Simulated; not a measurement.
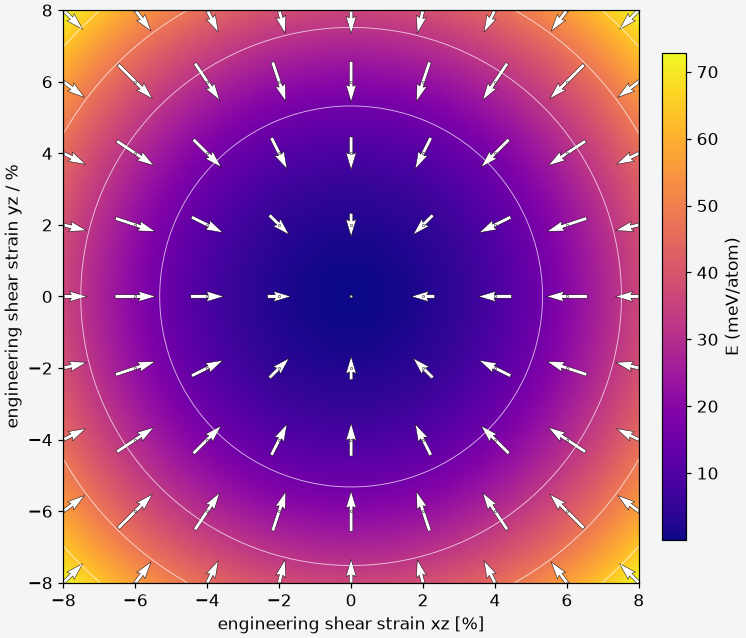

Energy landscape of AlGaP₂ (P-4m2, No. 115; 4 atoms in the cell). The energy is mapped over two homogeneous strains (x along [1 0 0], y along [0 1 0], z along [0 0 1] of the conventional cell). First axis: engineering shear strain xz. Second axis: engineering shear strain yz. Nothing is relaxed (fractional coordinates fixed). Grid: 9 × 9 points; 15 points were computed and 66 follow by symmetry. Points are written as (first, second). Energies: meV/atom, counted from the lowest grid point. The calculation used DFT PBEsol, scalar-relativistic, plane waves, PAW. Settings: cutoff 420 eV, k-mesh 8×8×6 in the order of the run's cell vectors, gaussian smearing 0.05 eV, no spin polarisation.

In the figure: a smooth colour map with a few white contour lines, dots at the grid points, arrows along the force (downhill), their lengths compressed. Between grid points the surface is interpolated. 

Question: Where are the wells?

Answer: The lowest grid point is at (0 %, 0 %). It is the only kind of minimum in the scanned range. The highest grid point, (−8 %, −8 %), lies 72.8 meV/atom above the lowest. Round the minimum the contours are nearly round: the two directions are equally stiff and uncoupled. The gap on the k-mesh is 1.5 eV at the lowest point and runs from 0.8 to 1.5 eV over the map.

Grid values (meV/atom):

```csv
"second ↓, first →",−8,−6,−4,−2,0,2,4,6,8
8,72.8,56.7,45.4,38.5,36.3,38.5,45.4,56.7,72.8
6,56.7,40.7,29.4,22.6,20.3,22.6,29.4,40.7,56.7
4,45.4,29.4,18.0,11.3,9.0,11.3,18.0,29.4,45.4
2,38.5,22.6,11.3,4.5,2.2,4.5,11.3,22.6,38.5
0,36.3,20.3,9.0,2.2,0.0,2.2,9.0,20.3,36.3
−2,38.5,22.6,11.3,4.5,2.2,4.5,11.3,22.6,38.5
−4,45.4,29.4,18.0,11.3,9.0,11.3,18.0,29.4,45.4
−6,56.7,40.7,29.4,22.6,20.3,22.6,29.4,40.7,56.7
−8,72.8,56.7,45.4,38.5,36.3,38.5,45.4,56.7,72.8
```

Each point was launched as `dft run input.yaml --threads 1 --pin off --max-ram 2048MiB --backend cpu --events-out ev --progress --plain --runs-dir out`. The whole map (15 points run) took 6.5 min on 1 thread of Arm Neoverse V1 (shared host).

PAW datasets: the set soft_1.
